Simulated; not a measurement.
Geometry relaxation of NiSi₂ (part 2 of 2)

Continued. System: NiSi₂ (R-3m, 3 atoms in the cell). Method: DFT r2SCAN, scalar-relativistic, plane waves, PAW, no spin polarisation; cutoff 500 eV, 9×9×11 k-mesh, Gaussian smearing of 0.1 eV. The structure derives from a Materials Project entry. It belongs to a series of runs on one base structure; here: film's bulk on the substrate's plane, third vector and atoms relaxed.

Geometry of the input (Å; fractional positions):
```
3.8493  0.0000  0.0000
-1.9246  3.3336  0.0000
-1.9246  1.1112  3.0705
Si 0.2500  0.7500  0.7500
Si 0.7500  0.2500  0.2500
Ni 0.0000  0.0000  0.0000
```

## The program's output, continued
```
SCF iter   1: F=—  HF=-7124.469121 eV  |F-HF|=—  |Δ(HF+E_count)|=         —  Δρ=5.33e-5  dr2=6.14e-8  dr2_τ=2.89e-8  ethr=5.19e-7  ⟨swp⟩=3.0  Hψ=33829  notcnv=0
eigensolver tolerance schedule: the retry pair's looser diagonalisation over-reported the residual by 2197.70 of it (diagonalisation noise at 0.58 of the residual, at the tolerance the schedule requests for it); recorded, not acted on — ethr = c·dr2/N_el stays at c = 1.0e-1
preconditioner: auto → Kerker (q_TF=auto, 2.543 Å⁻¹)  [metal: Δε(μ)=0.007 eV  Ē_g=8.733 eV  σ=0.100 eV  W_gap=0.04  n_scr=14 (ndim 8)  ℏωp=25.0 eV  f_vac=0.002  D(μ)=0.98/eV (n_scr^D=8)]
SCF iter   2: F=—  HF=-7124.469124 eV  |F-HF|=—  |Δ(HF+E_count)|=   3.32e-6  Δρ=4.37e-5  dr2=3.11e-7  dr2_τ=3.39e-8  ethr=2.36e-10  ⟨swp⟩=2.7  Hψ=8423  notcnv=0
SCF iter   3: F=—  HF=-7124.469125 eV  |F-HF|=—  |Δ(HF+E_count)|=   1.32e-6  Δρ=3.18e-5  dr2=2.10e-7  dr2_τ=1.14e-8  ethr=2.36e-10  ⟨swp⟩=2.0  Hψ=7523  notcnv=0
SCF iter   4: F=—  HF=-7124.469126 eV  |F-HF|=—  |Δ(HF+E_count)|=   5.29e-7  Δρ=3.27e-6  dr2=3.62e-9  dr2_τ=8.52e-11  ethr=2.36e-10  ⟨swp⟩=2.3  Hψ=7053  notcnv=0
SCF iter   5: F=—  HF=-7124.469126 eV  |F-HF|=—  |Δ(HF+E_count)|=   4.06e-9  Δρ=3.51e-6  dr2=3.43e-9  dr2_τ=7.54e-11  ethr=1.39e-11  ⟨swp⟩=2.0  Hψ=6288  notcnv=0
SCF iter   6: F=—  HF=-7124.469126 eV  |F-HF|=—  |Δ(HF+E_count)|=   1.19e-9  Δρ=1.28e-6  dr2=4.42e-10  dr2_τ=1.78e-12  ethr=1.32e-11  ⟨swp⟩=2.3  Hψ=5686  notcnv=0
SCF iter   7: F=-7124.469126 eV  HF=-7124.469126 eV  |F-HF|=2.82e-11  |Δ(HF+E_count)|=  3.64e-11  Δρ=3.57e-7  dr2=4.11e-11  dr2_τ=2.11e-13  ethr=1.00e-12  ⟨swp⟩=3.6  Hψ=16934  notcnv=0
SCF 5 converged in 7 iterations: F = -7124.469126 eV  dr2 = 4.11e-11
relax step   5: F+E_penalty+E_count = -7124.46912576 eV  Δ(F+E_penalty+E_count) = -8.457e-5 eV  max|allowed force component| = 2.831e-3 eV/Å  Δτ_max = 0.0000 Å  P = -2.060 GPa  Ω = 39.618 Å³  fix = [a, b, gamma]  reactions: a -3.085, b -3.085 GPa; gamma +1.617 GPa/rad  stress off target by 1.24e-2 GPa on what of the cell is left free  SCF on the basis re-selected at this cell (its energy is not comparable with the rows above)  (7 SCF iters)
```

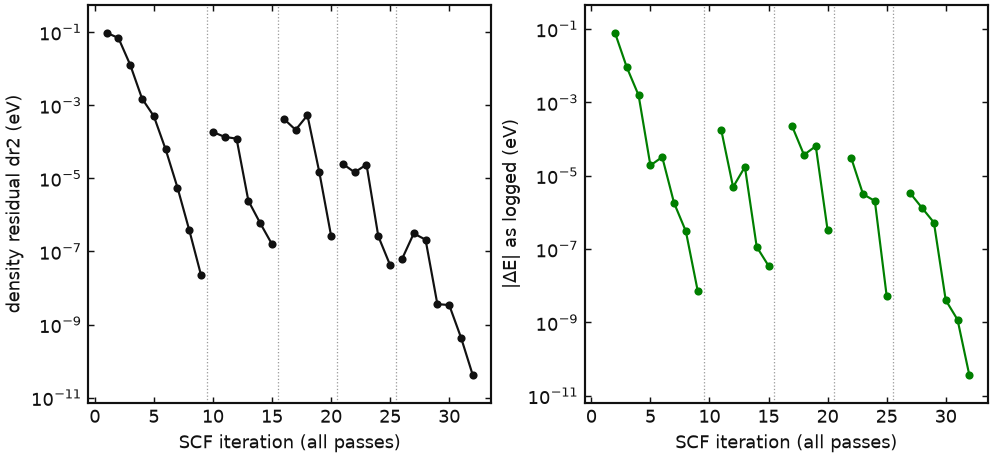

**Figure 1.** Convergence of the self-consistent field: density residual dr2 and size of the energy change against the SCF iteration. The dotted lines part the SCF passes of the relaxation: geometry steps, rejected trials and re-solves on a re-selected basis. The 5 passes take 5 to 9 iterations each, 32 in all.

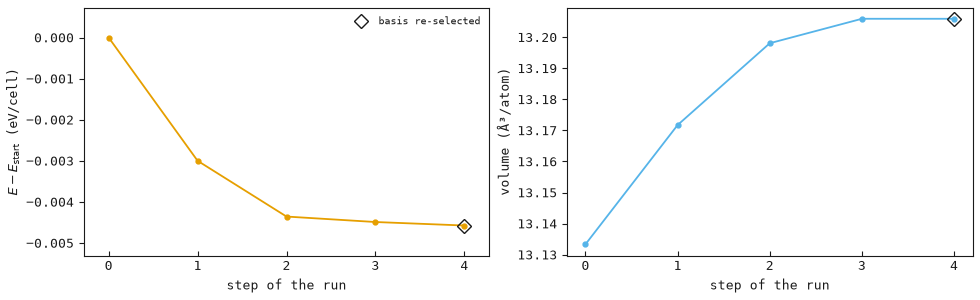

**Figure 2.** Progress of the relaxation, step by step (the first geometry is step 0 here and step 1 in the log).

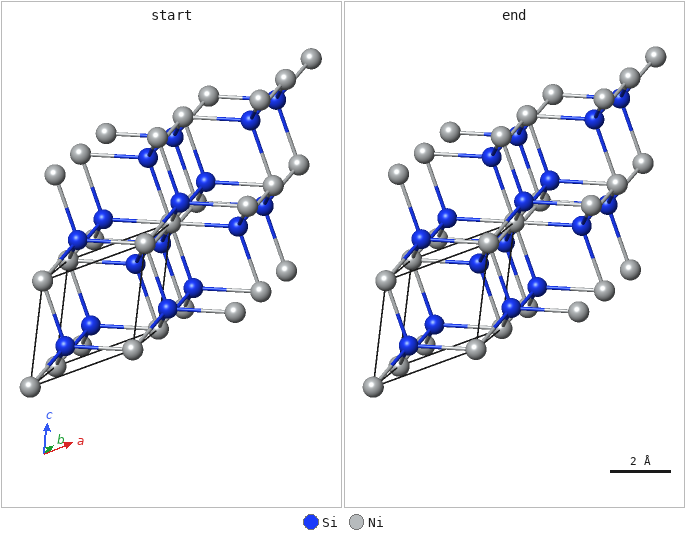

**Figure 3.** Before (left) and after (right) the relaxation, at one scale (ball-and-stick view of the reduced cell, repeated 2 × 2 × 2, seen slightly off an axis). After 3 geometry steps the energy has fallen by 4.5 meV per cell of the calculation. The largest force component goes from 0.2 to 0.0028 eV/Å. Pressure: −1.13 GPa at the start and −2.06 GPa at the end. The largest moves relative to the cell, 0.013 Å, are those of Si1 and Si2. Ni stays in place. The drawn cell changes as follows: a = b = c 3.790 → 3.804 Å (+0.3 %), α 61.0° → 60.8°, β 61.0° → 60.8°, γ 61.0° → 60.8°; the volume changes by +0.6 %. Distances before and after: Si1–Ni3 2.303 → 2.328 Å. The space group, which depends on the tolerance, stays R-3m (No. 166). A last SCF at the same geometry on a re-selected plane-wave basis shifts the energy by −0.1 meV per cell of the calculation. (Atoms are counted from 1 in the order of the input.)

```
basis re-selected at this cell: Δ(F+E_penalty+E_count) = -8.457e-5 eV, ΔP = +0.002 GPa vs the last step (what re-selecting the basis moved, of the pressure what is left beyond the Pulay correction that the steps carried, after the strain that the cell walked since its last selection, with what the two solves' SCF thresholds leave and, on support functions, any second-order correction that the steps lacked; it is no measure of the basis error at this ecutwfc). This SCF's stress stands 1.24e-2 GPa from its target on what of the cell is left free (relax.cell.stress_tol is 1.00e-1 GPa) and its largest allowed force component is 2.83e-3 eV/Å (relax.f_tol is 1.00e-2 eV/Å): within both
SCF converged after 7 iterations
Free energy (F): -7124.469126 eV
Harris-Foulkes:  -7124.469126 eV  (|F-HF|=2.82e-11)
Internal energy: -7124.464248 eV  (E = F + TS)
E sigma→0 (E₀):  -7124.466687 eV
Entropy (-TS):   -0.004878 eV (-1.626 meV/atom)
Fermi energy:    13.274427 eV
--- Per-component energies (eV) ---
  E_band       = -371.442441
  E_kinetic    = 370.168003
  E_local      = -4916.511373  (includes V_loc(G=0)·N_el)
  E_nonlocal   = 681.510378
  E_hartree    = 2130.847281
  E_xc         = -185.787969
  E_vxc        = -223.459863  (∫ρ·V_xc dr)
  E_paw        = -2678.957860  (= ΣΔE_a)
  E_vpaw       = -558.368236  (= ΣTr[D̂ρ^β])
  E_aug_tail   = 0.000276  (compensation charges beyond the density's cutoff)
  E_vtau       = 13.524340  (kinetic-family band-sum trace: ∫τ·v_τ [+ j·A + Jᵃ·Aᵃ] dr)
  E_ewald      = -2525.280049
  E_core_change = -0.452935  (= ΣΔE_core)
  E_smearing   = -0.004878  (= −TS)
  E_closure    = -0.000000  (closes the sum)
  Σ components = -7124.469126   (vs F -7124.469126, Δ=0.00e0)
--- Forces (eV/Å), atoms counted from 1 ---
  atom   1  Si     0.00101128    -0.00058386     0.00283148
  atom   2  Si    -0.00101128     0.00058386    -0.00283148
  atom   3  Ni     0.00000000     0.00000000     0.00000000
  max |Σ_I F_I| component: 0.00e0 eV/Å
--- Stress (GPa, compression-positive) ---
       -3.155688       0.122954      -0.004181
        0.122954      -3.013713       0.002414
       -0.004181       0.002414      -0.010900
  P = ⅓ Tr σ = -2.0601 GPa (-20.601 kbar)
--- Band table (eV; the first three rows and the last of 250) ---
  k-point 0: bands = ["-95.1309", "-54.0492", "-54.0461", "-54.0435", "-1.3732", "7.7224", "7.7247", "7.8051", "9.4995", "9.5020", "13.2236", "14.9224", "14.9244", "15.1092", "15.3948", "15.4019", "15.7658"]
  k-point 1: bands = ["-95.1309", "-54.0493", "-54.0461", "-54.0436", "-1.2414", "7.5532", "7.7642", "7.7662", "9.4743", "9.4767", "13.0229", "13.9688", "14.2892", "14.2938", "16.0086", "16.0127", "17.1636"]
  k-point 2: bands = ["-95.1309", "-54.0493", "-54.0462", "-54.0439", "-0.8487", "6.8472", "7.8763", "7.8777", "9.4250", "9.4272", "11.6762", "13.5189", "13.5249", "14.1191", "16.0662", "16.0703", "17.2900"]
  k-point 249: bands = ["-95.1309", "-54.0501", "-54.0465", "-54.0440", "1.8395", "5.5118", "6.1234", "8.1333", "8.1460", "9.5450", "9.7589", "10.0202", "10.2448", "13.0412", "15.1937", "19.8267", "20.8806"]
--- Relaxed structure (4 steps of the walk, 4 accepted, 1 SCFs on fresh bases) ---
  F+E_penalty+E_count = -7124.46912576 eV   max|allowed force component| = 2.831e-3 eV/Å   (the final SCF, on the basis selected at the relaxed cell)
  cell:  # Å, volume = 39.6178 Å³
    - [3.8492788328303447, 2.007687318428438e-8, 0.0005177796943617797]
    - [-1.9246393989780914, 3.3335732655480936, -0.0005177797048088598]
    - [-1.9242263889957951, 1.1109526236974194, 3.0871133157185855]
  atoms:
    - { symbol: Si, position: [0.25153197564015145, 0.7484680243598483, 0.7541673713580879] }
    - { symbol: Si, position: [0.7484680243598484, 0.2515319756401515, 0.24583262864191185] }
    - { symbol: Ni, position: [-4.69439519179904e-21, -3.0003604888149056e-32, -3.19442947253143e-32] }
```

## Trajectory as extended XYZ (Å, eV, eV/Å), 5 frames, from step=1 to step=5
```
3
Lattice="3.8493 0.0000 0.0000 -1.9246 3.3336 0.0000 -1.9246 1.1112 3.0705" Properties=species:S:1:pos:R:3:forces:R:3 step=1 energy=-7124.46455 pressure_GPa=-1.13
Si   -1.9246    3.3336    2.3029    0.0111  -0.0064   0.2048
Si    1.9246    1.1112    0.7676   -0.0111   0.0064  -0.2048
Ni    0.0000    0.0000    0.0000    0.0000   0.0000   0.0000
3
Lattice="3.8493 0.0000 0.0003 -1.9246 3.3336 -0.0003 -1.9244 1.1110 3.0792" Properties=species:S:1:pos:R:3:forces:R:3 step=2 energy=-7124.46755 pressure_GPa=-1.63
Si   -1.9240    3.3332    2.3137    0.0065  -0.0037   0.1231
Si    1.9243    1.1114    0.7656   -0.0065   0.0037  -0.1231
Ni    0.0000    0.0000    0.0000    0.0000   0.0000   0.0000
3
Lattice="3.8493 0.0000 0.0020 -1.9246 3.3336 -0.0020 -1.9230 1.1102 3.0843" Properties=species:S:1:pos:R:3:forces:R:3 step=3 energy=-7124.46891 pressure_GPa=-1.98
Si   -1.9215    3.3317    2.3290   -0.0078   0.0045  -0.0373
Si    1.9231    1.1121    0.7552    0.0078  -0.0045   0.0373
Ni    0.0000    0.0000    0.0000    0.0000   0.0000   0.0000
3
Lattice="3.8493 0.0000 0.0005 -1.9246 3.3336 -0.0005 -1.9242 1.1110 3.0871" Properties=species:S:1:pos:R:3:forces:R:3 step=4 energy=-7124.46904 pressure_GPa=-2.06
Si   -1.9235    3.3329    2.3279    0.0010  -0.0006   0.0029
Si    1.9239    1.1116    0.7592   -0.0010   0.0006  -0.0029
Ni    0.0000    0.0000    0.0000    0.0000   0.0000   0.0000
3
Lattice="3.8493 0.0000 0.0005 -1.9246 3.3336 -0.0005 -1.9242 1.1110 3.0871" Properties=species:S:1:pos:R:3:forces:R:3 step=5 energy=-7124.46913 pressure_GPa=-2.06
Si   -1.9235    3.3329    2.3279    0.0010  -0.0006   0.0028
Si    1.9239    1.1116    0.7592   -0.0010   0.0006  -0.0028
Ni    0.0000    0.0000    0.0000    0.0000   0.0000   0.0000
```

The r2SCAN cell relaxation behind this (3 atoms in its input) needed 20 s of wall time on 8 threads of Intel Xeon at 2.1 GHz (Emerald Rapids), with a peak memory of 0.71 GiB. The command was `dft run input.yaml --threads 8 --pin off --max-ram 20480MiB --backend cpu --events-out ev --progress --plain --runs-dir out`. The host was shared with other jobs. The program was a development build.
